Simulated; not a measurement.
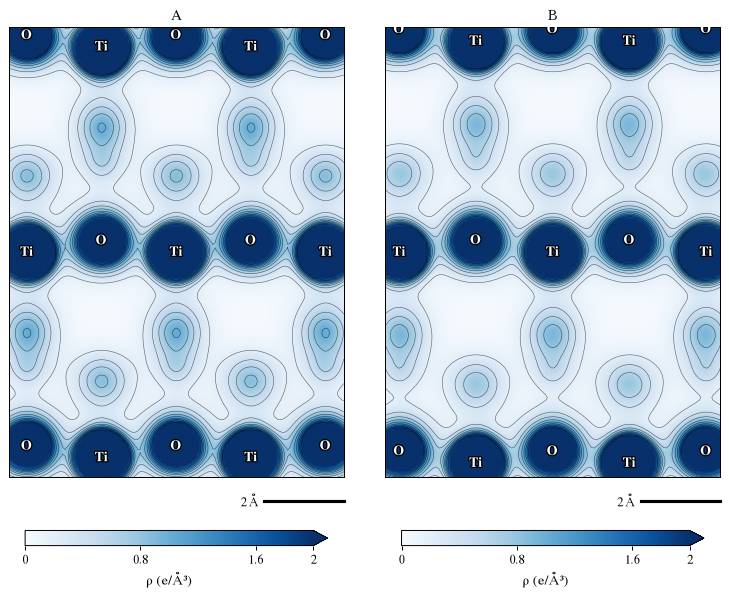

TiO2. The valence pseudo-density of two cells that differ in size, on the (100) plane of each (indices in the axes of the calculation cell), at one length scale and on one colour scale; one has 11.3 and the other 12.3 Å³ an atom.

Theory: DFT PBE+U, scalar-relativistic, plane waves, PAW.

The density is the valence pseudo-density of a PAW calculation; it isn't the true density close to the nuclei.

Q: Which panel shows the smaller cell, and what does the compression change?

A: Panel A is the smaller cell, by 8 % in volume. From the larger cell to the smaller, the shortest Ti–O contact goes from 1.96 to 1.90 Å, and the density at its midpoint from 0.72 to 0.81 e/Å³; the pressure goes from −9 to 7 GPa; the Kohn–Sham gap goes from 2.1 eV to 2.3 eV.

PAW datasets: the set soft_1.

Run times: of two timed runs behind this (PBE+U single point; inputs of 6 atoms), the shorter needed 9.6 s of wall time and the longer 11 s, on 4 threads of Arm Neoverse N1. The hosts were shared, so the times are rough. The program was a development build.
